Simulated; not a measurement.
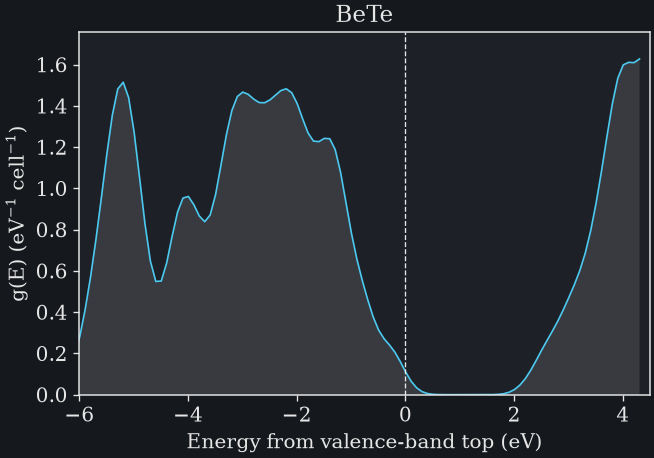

Density of states. Energies are counted from the top of the valence band. The DOS curve is built from the levels of the k mesh with Gaussians 0.55 eV wide, which also blur the band edges; ripples of that width can come from the mesh.

System: zincblende BeTe, space group F-43m (No. 216), 2 atoms in the primitive cell; cubic a = 5.540 Å.

Computed with an electronic-structure code: r2SCAN, all-electron LAPW, no spin polarisation, no spin-orbit coupling, 8×8×8 k mesh, Fermi-Dirac smearing of 0.05 eV.

Is there a gap at the Fermi level, and how wide?

Answer. There is a gap; over the k points computed it is 2.22 eV (indirect; the smallest direct gap on the k mesh is 3.97 eV).

Spin-orbit coupling is left out, which matters for Te. LDA, GGA and most meta-GGA functionals understate gaps. The cell is at 4 GPa in this functional.

Timing: a run of the r2SCAN band structure behind this (2 atoms in its input) needed 12 s (wall time) on one thread of Arm Neoverse V1, with a peak memory of 0.28 GiB. The host was shared with other jobs. The program was a development build.
